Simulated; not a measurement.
InP: several calculations on one system

### Relaxation

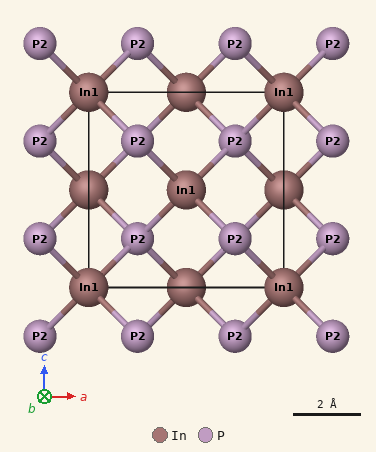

Starting structure of a crystal of InP (set up in F-43m). Style: ball-and-stick. Shown: the conventional cell (4 times the calculation's cell), along the b axis. Lengths and directions refer to the drawn axes.

Theory: DFT PBE, scalar-relativistic, plane waves, PAW.

Input
```yaml
crystal:
  lattice:
    - [0.0, 2.9305, 2.9305]
    - [2.9305, 0.0, 2.9305]
    - [2.9305, 2.9305, 0.0]
  atoms:
    - { symbol: In, position: [0.0, 0.0, 0.0] }
    - { symbol: P, position: [0.75, 0.75, 0.75] }
basis:
  ecutwfc: 420
kpoints:
  mp_grid: { grid: [8, 8, 8] }
hamiltonian:
  xc: pbe
scf:
  occupations: { method: gaussian, width: 0.02 }
output:
  forces: true
  stress: true
  eigenvalues: true
  write_density: true
  write_potential: true
  elf: true
  volumetric_format: npy
relax:
  adjacent_minimum: "off"
  f_tol: 0.005
  max_steps: 80
  cell: { stress_tol: 0.05 }
```

Launched with:
```bash
dft run input.yaml --threads 1 --pin off --max-ram 2560MiB --backend cpu --events-out ev --progress --plain --runs-dir out
```

What does the optimiser find from here?

No atom moves by more than 0.005 Å relative to the cell. The volume changes by +5.2 %, with a = b = c 5.861 → 5.960 Å (+1.7 %). Near-neighbour distances that change, for instance: In1–P2 2.538 → 2.581 Å. The space group stays F-43m (No. 216). Over 2 accepted moves (3 points after the start) the energy falls by 12.8 meV per atom. All forces vanish by symmetry, so only the cell relaxes. The pressure goes from 3.34 to −0.03 GPa. The SCF was repeated once at an unchanged geometry on a basis and grid sized afresh for the cell, which shifted the energy by 0.3 meV per atom at most.

After the run, drawn alike:

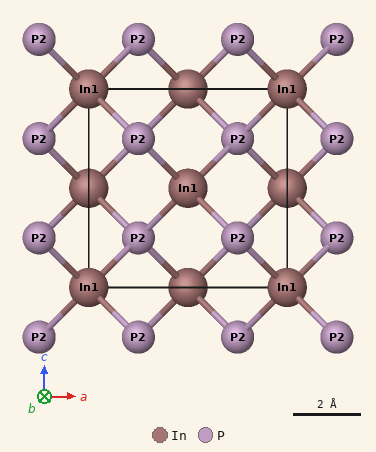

### Relaxation

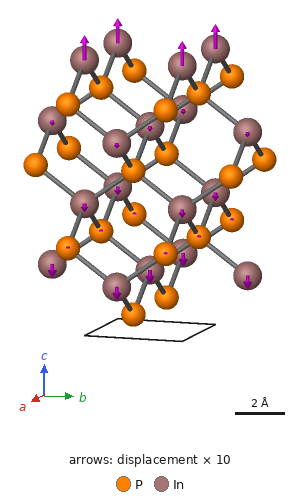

A relaxation of a slab of composition InP (cut from the F-43m phase). The starting structure is drawn; purple arrows show the displacements, magnified 10 times.

A ball-and-stick model of the cell of the calculation, outlined in the plane, without the vacuum, seen slightly off an axis.

Case: (1 0 0) slab, atoms relaxed. The slab is the (1 0 0) face of InP.

Level of theory: DFT PBE, scalar-relativistic, plane waves, PAW. Set-up: plane-wave cutoff 420 eV; k-point mesh 8 × 8 × 1; occupations gaussian; smearing width 0.05 eV; no spin polarisation; dipole correction; atoms relaxed in a fixed cell; force threshold 0.02 eV/Å; at most 60 steps.

Q: Atoms of which element are displaced furthest, and by how much?

A: Indium: up to 0.10 Å, against 0.01 Å for phosphorus.

Q: What happened in the run?

A: Over 2 accepted moves (3 points after the start) the energy falls by 50.0 meV per cell of the calculation. Largest force component: 0.49 eV/Å at the start, 0.019 eV/Å at the end. 1 step only repeated the SCF at the same geometry. The atom that moves furthest relative to the structure's centre is an In atom (0.10 Å along the normal (+c)). By element the largest moves are In 0.10 Å, P 0.01 Å. The lattice vectors keep their values. Some distances before and after: In–P 2.581 → 2.643 Å, In–P 2.581 → 2.621 Å, In–P 2.581 → 2.555 Å, In–P 2.581 → 2.600 Å. Bond angles that change, for instance: In–P–In 109.5° → 105.7°, P–In–P 109.5° → 105.7°, In–P–In 109.5° → 107.0°. The run took 2.9 min on 1 thread of Oxide Virtual Turin-like Processor (Zen 5), with other jobs on the host, peak memory 0.79 GiB.

### A change

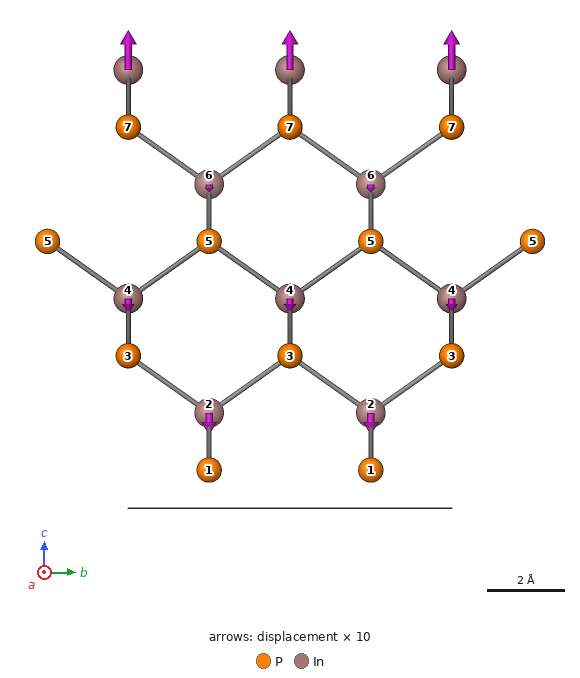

A (1 0 0) slab of InP as cut from the relaxed bulk. The purple arrows show how the atoms are displaced, magnified 10 times. The picture is a ball-and-stick view of the 2 × 2 repeat of the cell, outlined in the plane, without the vacuum, seen along the a axis.

The calculation used an electronic-structure code, DFT PBE, scalar-relativistic, plane waves, PAW. Set-up: plane-wave cutoff 420 eV; occupations gaussian; no spin polarisation. The k-mesh is chosen for each cell (10×10×10, 8×8×1). Smearing widths differ between the runs.

What was done to the structure, and with what result?

The atoms of the slab are relaxed at the bulk's in-plane cell. The surface energy (mean of the two faces) falls from 1.57 to 1.55 J/m². The top spacing, between the In and P planes, goes from 1.49 to 1.60 Å (+7.1 %), the bottom one (P to In) from 1.49 to 1.43 Å (−4.2 %). The cell doesn't change. The largest move relative to the structure's centre is that of an In atom, 0.10 Å along the normal (+c). By element the largest moves are In 0.10 Å, P 0.01 Å. Some distances before and after: In–P 2.581 → 2.545 to 2.643 Å.
